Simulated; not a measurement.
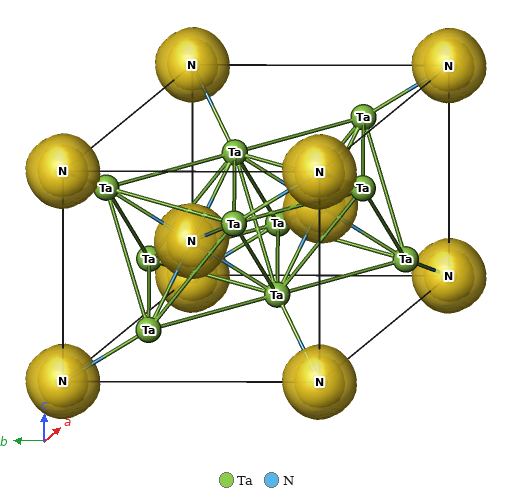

Figure. Ta₂N. Isosurface of the ELF at 0.75 (yellow), seen at an oblique angle. Core shells and regions of very low density are left out. Sticks mark near contacts.

Space group P-31m; a cell that goes back to a database of computed crystals (as listed there, or changed since), not necessarily the ambient phase; computed pressure about 12 GPa in this cell; computed without spin polarisation.

These are results of DFT PBEsol, scalar-relativistic, plane waves, PAW, not measurements.

> What do the ELF domains correspond to?

The ELF exceeds this value in three regions wrapped around N (the valence shell of each), counted in one cell of 9 atoms. Regions shared between cells count once. Profiles from the grid: Ta–N (2.11 Å): the ELF peaks at about 0.80 in the valence shell of N, 0.6 Å from its nucleus, and drops to about 0.20 between the two atoms: no shared electron pair shows on this line. Ta–Ta (2.96 Å): the ELF is about 0.40 at the midpoint.

Cost: the run behind this (9 atoms in its input) needed 1.7 min (wall time) on 2 threads of Arm Neoverse V2, with a peak memory of 0.82 GiB. The command was `dft run input.yaml --threads 2 --pin off --max-ram 5120MiB --backend cpu --events-out ev --progress --plain --runs-dir out`. The host was shared, and the program was a development build.
